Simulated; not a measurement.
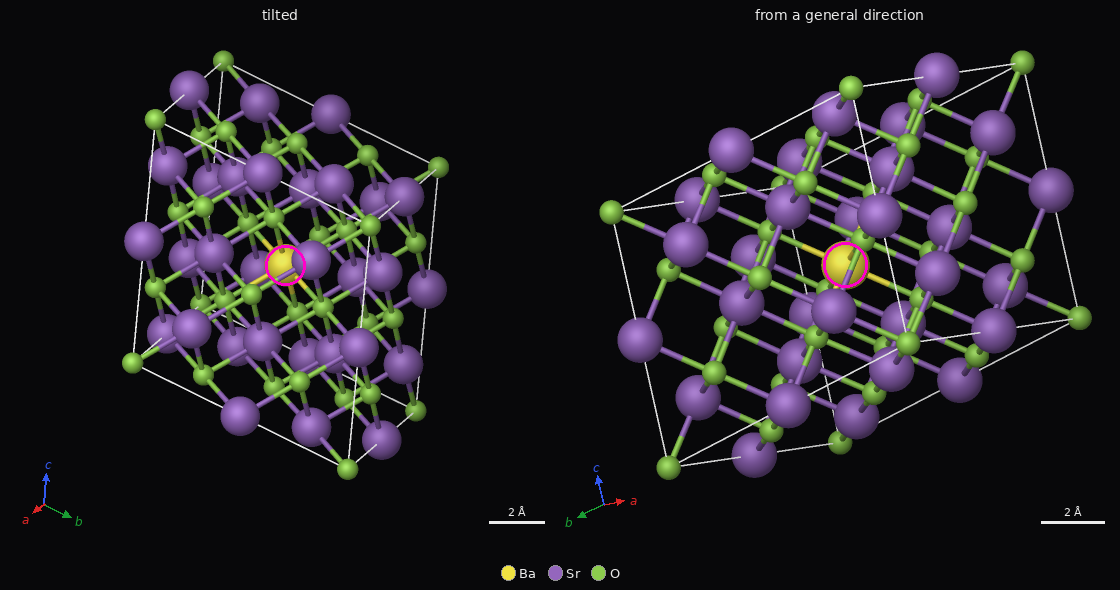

Ball-and-stick drawing of the structure, looking slightly off an axis and from a general direction. The supercell is drawn as a box. The host is SrO, in a cell of 32 sites, and the cell carries a charge of +1. A ring marks the defect's site.

What kind of defect was put in?

Barium on a strontium site (a substitutional impurity). It is bonded to six O in an octahedral arrangement at about 2.7 Å.

Computational set-up: unnamed code, DFT PBE, scalar-relativistic, plane waves, PAW, a basis cut at 420 eV, a 2×2×2 k-point grid, Gaussian smearing of 0.01 eV, collinear spins.

Is there a net spin in the supercell?

Yes, a net moment of 1.0 μB per cell in this solution.

The atoms were relaxed in the host's cell with DFT PBE, scalar-relativistic, plane waves, PAW.

Time and hardware: the PBE relaxation behind this (32 atoms in its input) needed 1.8 min of wall time on 4 threads of Arm Neoverse N1, with a peak memory of 1.9 GiB. The machine was shared with other jobs. The program was a development build.
